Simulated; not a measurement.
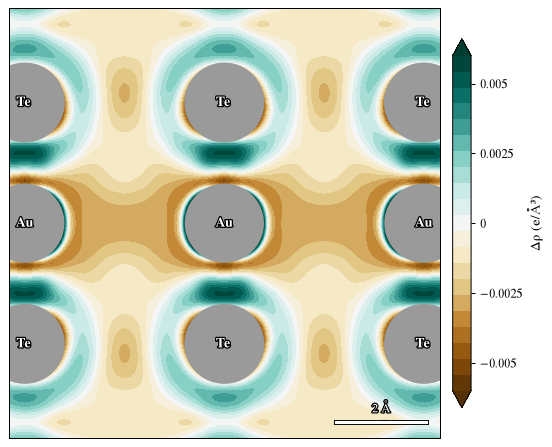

Te2Au: difference of two self-consistent densities at the same geometry, ρ(r2SCAN) − ρ(PBE), on the (101) plane of the conventional cell. Grey discs cover the cores, where the PAW densities can't be compared. Cores are masked to 0.9 Å (Te) and 0.9 Å (Au).

Space group C2/m. Spin-orbit coupling, left out here, splits and shifts the levels of such heavy elements, by tenths of an eV up to several eV.

Both runs: unnamed code, scalar-relativistic, plane waves and PAW, same cutoff, k-points and PAW files (made with PBE).

> How does the change of level move the electrons?

Against PBE, and outside the masked cores, the largest gain, 0.006 e/Å³, lies 1.1 Å from a tellurium nucleus and 1.6 Å from a gold one, and the largest loss lies at the edge of the masked core of Au. Bader charges are Te +0.16 and Au −0.32 e with PBE and Te +0.14 and Au −0.28 e with r2SCAN. At this volume the pressure is 1 GPa with PBE and 0 GPa with r2SCAN.

Run times: 97 s (r2SCAN) and 70 s (base cell), on 1 thread of Arm Neoverse N1, on a shared host.
